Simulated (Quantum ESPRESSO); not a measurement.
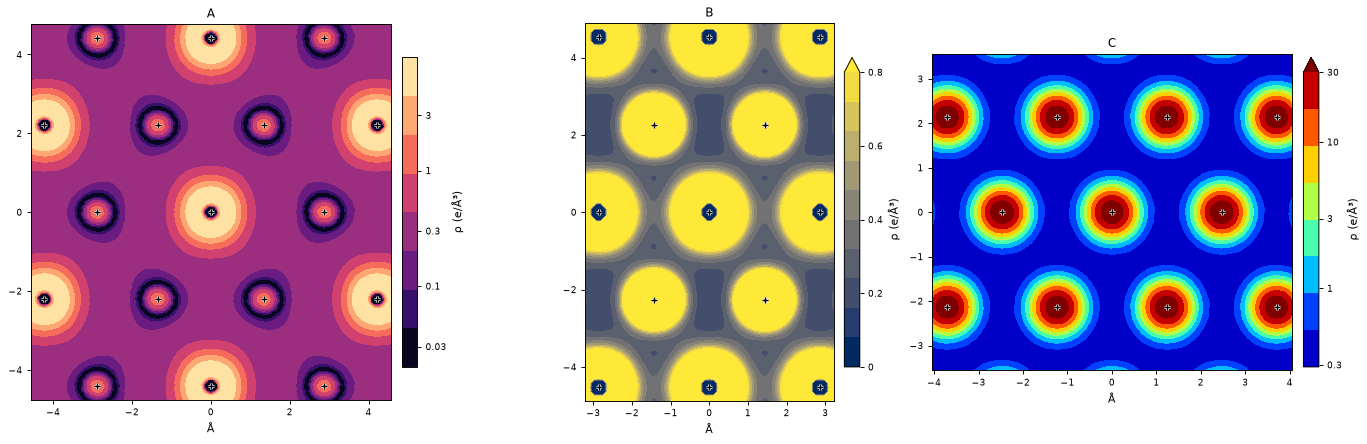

The valence electron density of 3 systems, each on a plane through atoms (crosses mark nuclei in the plane).

All numbers below come from Quantum ESPRESSO, Kohn-Sham DFT of a periodic cell, PBEsol, GBRV 1.5 PBEsol.

System 1: ZnPt, the (101) plane of the conventional cell. Space group P4/mmm; computed pressure about −6 GPa in this cell.

```cif
data_structure
_symmetry_space_group_name_H-M 'P 1'
_symmetry_Int_Tables_number 1
_cell_length_a 2.8640
_cell_length_b 2.8640
_cell_length_c 3.5100
_cell_angle_alpha 90.000
_cell_angle_beta 90.000
_cell_angle_gamma 90.000
_cell_volume 28.79
loop_
_atom_site_label
_atom_site_type_symbol
_atom_site_fract_x
_atom_site_fract_y
_atom_site_fract_z
_atom_site_occupancy
Pt1 Pt 0.00000 0.00000 0.00000 1
Zn1 Zn 0.50000 0.50000 0.50000 1
```

System 2: Al$_{2}$Ru, the (11̄0) plane of the conventional cell. Space group I4/mmm; a cell that goes back to a database of computed crystals (as listed there, or changed since), not necessarily the ambient phase.

System 3: Co, the (001) plane of the conventional cell. Space group P6₃/mmc; a cell that goes back to a database of computed crystals (as listed there, or changed since), not necessarily the ambient phase; computed pressure about −6 GPa in this cell; spin-polarised.

```yaml
crystal:
  lattice:
    - [2.47056, 0.00000, 0.00000]
    - [-1.23528, 2.13957, 0.00000]
    - [0.00000, 0.00000, 8.08823]
  atoms:
    - { symbol: Co, position: [0.66667, 0.33333, 0.75000] }
    - { symbol: Co, position: [0.00000, 0.00000, 0.50000] }
    - { symbol: Co, position: [0.33333, 0.66667, 0.25000] }
    - { symbol: Co, position: [0.00000, 0.00000, 0.00000] }
```

> Match each panel to its system.

Panel A is system 2, Al$_{2}$Ru: the plane holds Ru and Al. Al–Ru (2.58 Å): ρ at the midpoint is about 0.37 e/Å³. Panel B is system 1, ZnPt: the plane holds Pt and Zn. Zn–Pt (2.68 Å): the density is about 0.33 e/Å³ at the midpoint. Panel C is system 3, Co: the plane holds Co. Co–Co (2.47 Å): ρ is about 0.35 e/Å³ halfway.

Timing: 3 timed runs behind this (PBEsol single point; inputs of 2 to 4 atoms) took 35 s to 2.4 min of wall time each, on 2 MPI ranks of Arm Neoverse N1 or Arm Neoverse V2. The hosts were shared with other jobs, which can slow a run. Quantum ESPRESSO was version 7.5.
